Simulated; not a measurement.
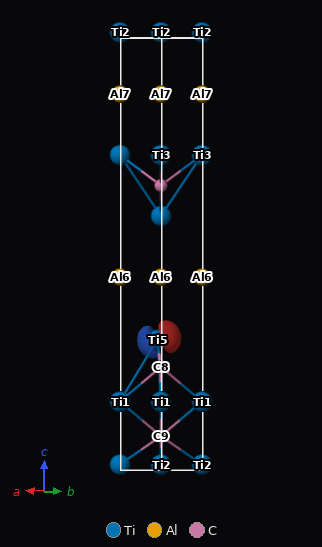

Ti5Al2C3: one atom of the 10-atom cell (and its periodic copies) was moved a little. Density after less density before, blue at +0.8 and red at −0.8 e/Å³, seen along [110]; cell a = 3.07 Å, b = 3.07 Å, c = 16.30 Å, α = 84.59°, β = 84.59°, γ = 60.00°. The lobes lie largely inside the PAW sphere, where the density is a smoothed one.

Space group R-3m. The cell comes from a database of computed structures, not from a measurement.

Computed with DFT PBE, scalar-relativistic, plane waves, PAW.

**Which atom moved, and which way?**

Ti5 moved towards the blue lobe, to the left in the picture. In the run the shift was 0.15 Å roughly along [1 −1 0] in the axes of the cell drawn.

**How much does the computed force on the atom change?**

The force on it changes by 2.08 eV/Å along the move, against it: a stiffness of about 14 eV/Å² for this sublattice shift.

Of two timed runs behind this (inputs of 10 atoms), the shorter took 44 s of wall time and the longer 2.1 min, on 2 threads of AMD EPYC 9R45 (Zen 5). The hosts were shared with other jobs. The program was a development build.
